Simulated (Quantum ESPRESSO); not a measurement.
## Ti: geometry relaxation (part 2 of 2)

Continued. System: Ti (2 atoms in the cell). Method: Kohn-Sham DFT of a periodic cell, PBEsol, GBRV 1.5 PBEsol, no spin polarisation (Quantum ESPRESSO 7.5); cutoff 612.26 eV, 10×10×6 k-mesh, fermi-dirac of 0.05 eV. The structure derives from an entry of the Crystallography Open Database.

Geometry of the input (Å; fractional positions):
```
2.9795  0.0000  0.0000
-1.4897  2.5548  0.0000
0.0000  0.0000  4.6800
Ti 0.6667  0.3333  0.7500
Ti 0.3333  0.6667  0.2500
```

### Output, continued
```
     negative rho (up, down):  1.364E-03 0.000E+00
          total   stress  (Ry/bohr**3)                   (kbar)     P=      -66.78
  -0.00048760  -0.00000000   0.00000000          -71.73       -0.00        0.00
  -0.00000000  -0.00041765   0.00000000           -0.00      -61.44        0.00
   0.00000000   0.00000000  -0.00045667            0.00        0.00      -67.18

     Energy error            =      1.8E-06 Ry
     Gradient error          =      8.3E-04 Ry/Bohr

     number of scf cycles    =   3
     number of bfgs steps    =   2

     energy             old  =    -238.2874626661 Ry
     energy             new  =    -238.2874644752 Ry

     CASE: energy            _new < energy            _old

     new trust radius        =       0.0015776321 bohr
     new conv_thr            =            4.0E-12 Ry

ATOMIC_POSITIONS (crystal)
Ti               0.6670380065        0.3340760130        0.7500000000
Ti               0.3329619935        0.6659239870        0.2500000000

     NEW-OLD atomic charge density approx. for the potential

     Check: negative core charge=   -0.000016

     negative rho (up, down):  1.363E-03 0.000E+00

     Self-consistent Calculation

     iteration #  1     ecut=    45.00 Ry     beta= 0.50
     Davidson diagonalization with overlap
     ethr =  1.00E-06,  avg # of iterations =  3.0

     Threshold (ethr) on eigenvalues was too large:
     Diagonalizing with lowered threshold

     Davidson diagonalization with overlap
     ethr =  5.53E-10,  avg # of iterations =  4.0

     negative rho (up, down):  1.363E-03 0.000E+00

     total energy              =    -238.28746691 Ry
     estimated scf accuracy    <       0.00000012 Ry

     iteration #  2     ecut=    45.00 Ry     beta= 0.50
     Davidson diagonalization with overlap
     ethr =  4.91E-10,  avg # of iterations =  1.3

     negative rho (up, down):  1.363E-03 0.000E+00

     total energy              =    -238.28746692 Ry
     estimated scf accuracy    <       0.00000002 Ry

     iteration #  3     ecut=    45.00 Ry     beta= 0.50
     Davidson diagonalization with overlap
     ethr =  7.36E-11,  avg # of iterations =  1.7

     negative rho (up, down):  1.363E-03 0.000E+00

     total energy              =    -238.28746692 Ry
     estimated scf accuracy    <          1.1E-09 Ry

     iteration #  4     ecut=    45.00 Ry     beta= 0.50
     Davidson diagonalization with overlap
     ethr =  4.58E-12,  avg # of iterations =  2.3

     negative rho (up, down):  1.363E-03 0.000E+00

     total energy              =    -238.28746692 Ry
     estimated scf accuracy    <          4.1E-11 Ry

     iteration #  5     ecut=    45.00 Ry     beta= 0.50
     Davidson diagonalization with overlap
     ethr =  1.71E-13,  avg # of iterations =  3.1

     negative rho (up, down):  1.363E-03 0.000E+00

     End of self-consistent calculation

     Number of k-points >= 100: set verbosity='high' to print the bands.

     the Fermi energy is    12.8743 ev

!    total energy              =    -238.28746692 Ry
     estimated scf accuracy    <          3.1E-12 Ry
     smearing contrib. (-TS)   =      -0.00146423 Ry
     internal energy E=F+TS    =    -238.28600269 Ry

     The total energy is F=E-TS. E is the sum of the following terms:
     one-electron contribution =     -83.12448972 Ry
     hartree contribution      =      49.02926060 Ry
     xc contribution           =     -35.67686150 Ry
     ewald contribution        =    -168.51391206 Ry

     convergence has been achieved in   5 iterations

     negative rho (up, down):  1.363E-03 0.000E+00

     Forces acting on atoms (cartesian axes, Ry/au):

     atom    1 type  1   force =     0.00000000    0.00072383    0.00000000
     atom    2 type  1   force =     0.00000000   -0.00072383    0.00000000

     Total force =     0.001024     Total SCF correction =     0.000004

     Computing stress (Cartesian axis) and pressure

     negative rho (up, down):  1.363E-03 0.000E+00
          total   stress  (Ry/bohr**3)                   (kbar)     P=      -66.79
  -0.00048633  -0.00000000   0.00000000          -71.54       -0.00        0.00
  -0.00000000  -0.00041893   0.00000000           -0.00      -61.63        0.00
   0.00000000   0.00000000  -0.00045674            0.00        0.00      -67.19

     Energy error            =      2.4E-06 Ry
     Gradient error          =      7.2E-04 Ry/Bohr

     number of scf cycles    =   4
     number of bfgs steps    =   3

     energy             old  =    -238.2874644752 Ry
     energy             new  =    -238.2874669209 Ry

     CASE: energy            _new < energy            _old

     new trust radius        =       0.0023664481 bohr
     new conv_thr            =            4.0E-12 Ry

ATOMIC_POSITIONS (crystal)
Ti               0.6672830908        0.3345661816        0.7500000000
Ti               0.3327169092        0.6654338184        0.2500000000

     NEW-OLD atomic charge density approx. for the potential

     Check: negative core charge=   -0.000016

     negative rho (up, down):  1.360E-03 0.000E+00

     Self-consistent Calculation

     iteration #  1     ecut=    45.00 Ry     beta= 0.50
     Davidson diagonalization with overlap
     ethr =  1.00E-06,  avg # of iterations =  3.0

     Threshold (ethr) on eigenvalues was too large:
     Diagonalizing with lowered threshold

     Davidson diagonalization with overlap
     ethr =  8.95E-10,  avg # of iterations =  3.9

     negative rho (up, down):  1.360E-03 0.000E+00

     total energy              =    -238.28746996 Ry
     estimated scf accuracy    <       0.00000026 Ry

     iteration #  2     ecut=    45.00 Ry     beta= 0.50
     Davidson diagonalization with overlap
     ethr =  1.10E-09,  avg # of iterations =  1.2

     negative rho (up, down):  1.360E-03 0.000E+00

     total energy              =    -238.28746998 Ry
     estimated scf accuracy    <       0.00000004 Ry

     iteration #  3     ecut=    45.00 Ry     beta= 0.50
     Davidson diagonalization with overlap
     ethr =  1.66E-10,  avg # of iterations =  1.8

     negative rho (up, down):  1.360E-03 0.000E+00

     total energy              =    -238.28746999 Ry
     estimated scf accuracy    <          2.4E-09 Ry

     iteration #  4     ecut=    45.00 Ry     beta= 0.50
     Davidson diagonalization with overlap
     ethr =  1.02E-11,  avg # of iterations =  2.1

     negative rho (up, down):  1.360E-03 0.000E+00

     total energy              =    -238.28746999 Ry
     estimated scf accuracy    <          8.7E-11 Ry

     iteration #  5     ecut=    45.00 Ry     beta= 0.50
     Davidson diagonalization with overlap
     ethr =  3.64E-13,  avg # of iterations =  3.2

     negative rho (up, down):  1.360E-03 0.000E+00

     total energy              =    -238.28746999 Ry
     estimated scf accuracy    <          6.4E-12 Ry

     iteration #  6     ecut=    45.00 Ry     beta= 0.50
     Davidson diagonalization with overlap
     ethr =  1.00E-13,  avg # of iterations =  1.2

     negative rho (up, down):  1.360E-03 0.000E+00

     End of self-consistent calculation

     Number of k-points >= 100: set verbosity='high' to print the bands.

     the Fermi energy is    12.8743 ev

!    total energy              =    -238.28746999 Ry
     estimated scf accuracy    <          4.9E-13 Ry
     smearing contrib. (-TS)   =      -0.00146500 Ry
     internal energy E=F+TS    =    -238.28600498 Ry

     The total energy is F=E-TS. E is the sum of the following terms:
     one-electron contribution =     -83.12420005 Ry
     hartree contribution      =      49.02910154 Ry
     xc contribution           =     -35.67685364 Ry
     ewald contribution        =    -168.51405283 Ry

     convergence has been achieved in   6 iterations

     negative rho (up, down):  1.360E-03 0.000E+00

     Forces acting on atoms (cartesian axes, Ry/au):

     atom    1 type  1   force =     0.00000000    0.00057153    0.00000000
     atom    2 type  1   force =     0.00000000   -0.00057153    0.00000000

     Total force =     0.000808     Total SCF correction =     0.000002

     Computing stress (Cartesian axis) and pressure

     negative rho (up, down):  1.360E-03 0.000E+00
          total   stress  (Ry/bohr**3)                   (kbar)     P=      -66.78
  -0.00048437  -0.00000000   0.00000000          -71.25       -0.00        0.00
  -0.00000000  -0.00042080   0.00000000           -0.00      -61.90        0.00
   0.00000000   0.00000000  -0.00045678            0.00        0.00      -67.20

     Energy error            =      3.1E-06 Ry
     Gradient error          =      5.7E-04 Ry/Bohr

     number of scf cycles    =   5
     number of bfgs steps    =   4

     energy             old  =    -238.2874669209 Ry
     energy             new  =    -238.2874699873 Ry

     CASE: energy            _new < energy            _old

     new trust radius        =       0.0035496722 bohr
     new conv_thr            =            4.0E-12 Ry

ATOMIC_POSITIONS (crystal)
Ti               0.6676507173        0.3353014345        0.7500000000
Ti               0.3323492827        0.6646985655        0.2500000000

     NEW-OLD atomic charge density approx. for the potential

     Check: negative core charge=   -0.000016

     negative rho (up, down):  1.353E-03 0.000E+00

     Self-consistent Calculation

     iteration #  1     ecut=    45.00 Ry     beta= 0.50
     Davidson diagonalization with overlap
     ethr =  1.00E-06,  avg # of iterations =  3.2

     Threshold (ethr) on eigenvalues was too large:
     Diagonalizing with lowered threshold

     Davidson diagonalization with overlap
     ethr =  1.90E-09,  avg # of iterations =  3.8

     negative rho (up, down):  1.353E-03 0.000E+00

     total energy              =    -238.28747318 Ry
     estimated scf accuracy    <       0.00000060 Ry

     iteration #  2     ecut=    45.00 Ry     beta= 0.50
     Davidson diagonalization with overlap
     ethr =  2.49E-09,  avg # of iterations =  1.3

     negative rho (up, down):  1.353E-03 0.000E+00

     total energy              =    -238.28747323 Ry
     estimated scf accuracy    <       0.00000009 Ry

     iteration #  3     ecut=    45.00 Ry     beta= 0.50
     Davidson diagonalization with overlap
     ethr =  3.72E-10,  avg # of iterations =  1.7

     negative rho (up, down):  1.353E-03 0.000E+00

     total energy              =    -238.28747324 Ry
     estimated scf accuracy    <          5.5E-09 Ry

     iteration #  4     ecut=    45.00 Ry     beta= 0.50
     Davidson diagonalization with overlap
     ethr =  2.29E-11,  avg # of iterations =  2.1

     negative rho (up, down):  1.353E-03 0.000E+00

     total energy              =    -238.28747324 Ry
     estimated scf accuracy    <          1.9E-10 Ry

     iteration #  5     ecut=    45.00 Ry     beta= 0.50
     Davidson diagonalization with overlap
     ethr =  8.09E-13,  avg # of iterations =  3.2

     negative rho (up, down):  1.353E-03 0.000E+00

     total energy              =    -238.28747324 Ry
     estimated scf accuracy    <          1.4E-11 Ry

     iteration #  6     ecut=    45.00 Ry     beta= 0.50
     Davidson diagonalization with overlap
     ethr =  1.00E-13,  avg # of iterations =  1.7

     negative rho (up, down):  1.353E-03 0.000E+00

     End of self-consistent calculation

     Number of k-points >= 100: set verbosity='high' to print the bands.

     the Fermi energy is    12.8742 ev

!    total energy              =    -238.28747324 Ry
     estimated scf accuracy    <          1.1E-12 Ry
     smearing contrib. (-TS)   =      -0.00146633 Ry
     internal energy E=F+TS    =    -238.28600691 Ry

     The total energy is F=E-TS. E is the sum of the following terms:
     one-electron contribution =     -83.12382811 Ry
     hartree contribution      =      49.02889535 Ry
     xc contribution           =     -35.67684329 Ry
     ewald contribution        =    -168.51423087 Ry

     convergence has been achieved in   6 iterations

     negative rho (up, down):  1.353E-03 0.000E+00

     Forces acting on atoms (cartesian axes, Ry/au):

     atom    1 type  1   force =     0.00000000    0.00034370    0.00000000
     atom    2 type  1   force =    -0.00000000   -0.00034370    0.00000000

     Total force =     0.000486     Total SCF correction =     0.000003

     Computing stress (Cartesian axis) and pressure

     negative rho (up, down):  1.353E-03 0.000E+00
          total   stress  (Ry/bohr**3)                   (kbar)     P=      -66.79
  -0.00048149  -0.00000000   0.00000000          -70.83       -0.00        0.00
  -0.00000000  -0.00042367   0.00000000           -0.00      -62.32        0.00
   0.00000000   0.00000000  -0.00045689            0.00        0.00      -67.21

     Energy error            =      3.2E-06 Ry
     Gradient error          =      3.4E-04 Ry/Bohr

     bfgs converged in   6 scf cycles and   5 bfgs steps
     (criteria: energy <  1.0E-05 Ry, force <  4.0E-04 Ry/Bohr)

     End of BFGS Geometry Optimization

     Final energy             =    -238.2874732372 Ry

     File ./tmp/pwscf.bfgs deleted, as requested
Begin final coordinates

ATOMIC_POSITIONS (crystal)
Ti               0.6676507173        0.3353014345        0.7500000000
Ti               0.3323492827        0.6646985655        0.2500000000
End final coordinates

=------------------------------------------------------------------------------=
   JOB DONE.
=------------------------------------------------------------------------------=
```

### Trajectory as extended XYZ (Å, eV, eV/Å), 6 frames, from step=0 to step=5
```
2
Lattice="2.9795 0.0000 0.0000 -1.4897 2.5548 0.0000 0.0000 0.0000 4.6800" Properties=species:S:1:pos:R:3:forces:R:3 step=0 energy=-3242.06607
Ti    1.4897    0.8516    3.5100    0.0000   0.0246   0.0000
Ti    0.0000    1.7032    1.1700    0.0000  -0.0246   0.0000
2
Lattice="2.9795 0.0000 0.0000 -1.4897 2.5548 0.0000 0.0000 0.0000 4.6800" Properties=species:S:1:pos:R:3:forces:R:3 step=1 energy=-3242.06609
Ti    1.4897    0.8521    3.5100    0.0000   0.0230   0.0000
Ti    0.0000    1.7027    1.1700    0.0000  -0.0230   0.0000
2
Lattice="2.9795 0.0000 0.0000 -1.4897 2.5548 0.0000 0.0000 0.0000 4.6800" Properties=species:S:1:pos:R:3:forces:R:3 step=2 energy=-3242.06612
Ti    1.4897    0.8527    3.5100    0.0000   0.0212   0.0000
Ti    0.0000    1.7021    1.1700    0.0000  -0.0212   0.0000
2
Lattice="2.9795 0.0000 0.0000 -1.4897 2.5548 0.0000 0.0000 0.0000 4.6800" Properties=species:S:1:pos:R:3:forces:R:3 step=3 energy=-3242.06615
Ti    1.4897    0.8535    3.5100    0.0000   0.0186   0.0000
Ti    0.0000    1.7013    1.1700    0.0000  -0.0186   0.0000
2
Lattice="2.9795 0.0000 0.0000 -1.4897 2.5548 0.0000 0.0000 0.0000 4.6800" Properties=species:S:1:pos:R:3:forces:R:3 step=4 energy=-3242.06619
Ti    1.4897    0.8547    3.5100    0.0000   0.0147   0.0000
Ti    0.0000    1.7000    1.1700    0.0000  -0.0147   0.0000
2
Lattice="2.9795 0.0000 0.0000 -1.4897 2.5548 0.0000 0.0000 0.0000 4.6800" Properties=species:S:1:pos:R:3:forces:R:3 step=5 energy=-3242.06624
Ti    1.4897    0.8566    3.5100    0.0000   0.0088   0.0000
Ti    0.0000    1.6982    1.1700    0.0000  -0.0088   0.0000
```

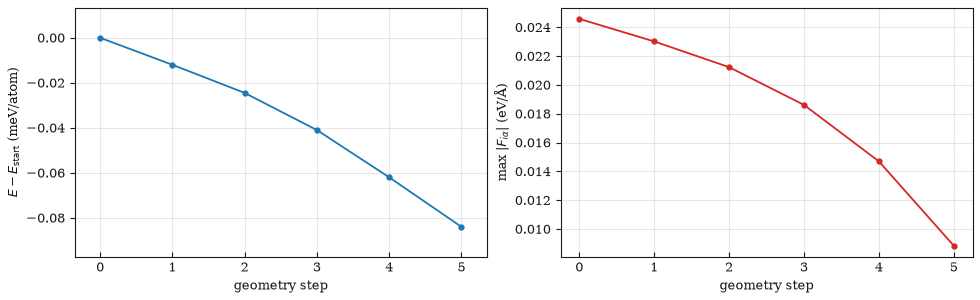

**Figure 1.** Progress of the relaxation, step by step (steps are counted from 0). The largest moves, 0.005 Å, are those of Ti1 and Ti2. The cell stays as it was. Distances before and after: Ti1–Ti2 2.894 → 2.900 Å. The space group stays Cmcm (No. 63). After 5 geometry steps the energy has fallen by 0.1 meV per atom. Largest force component: 0.025 eV/Å at the start, 0.0088 eV/Å at the end. (Atoms are counted from 1 in the order of the input.)

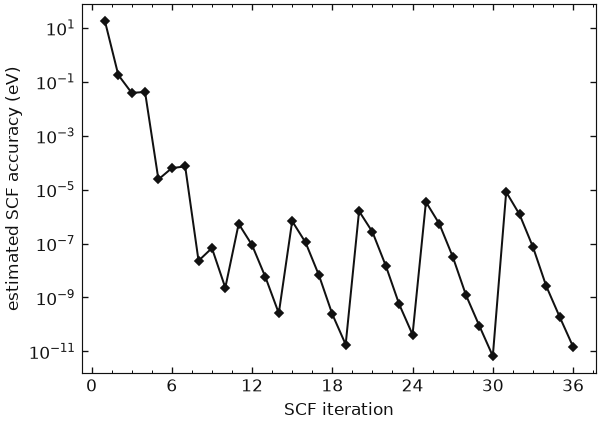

**Figure 2.** Convergence of the self-consistent field: estimated SCF accuracy against the iteration. The field takes 36 iterations in all.

The PBEsol relaxation behind this (2 atoms in its input) needed 84 s on 2 MPI ranks of Arm Neoverse V2. The command was `OMP_NUM_THREADS=1 mpirun -n 2 pw.x -nk 2 -in pw.in > pw.out`. The host was shared, so the time is rough.
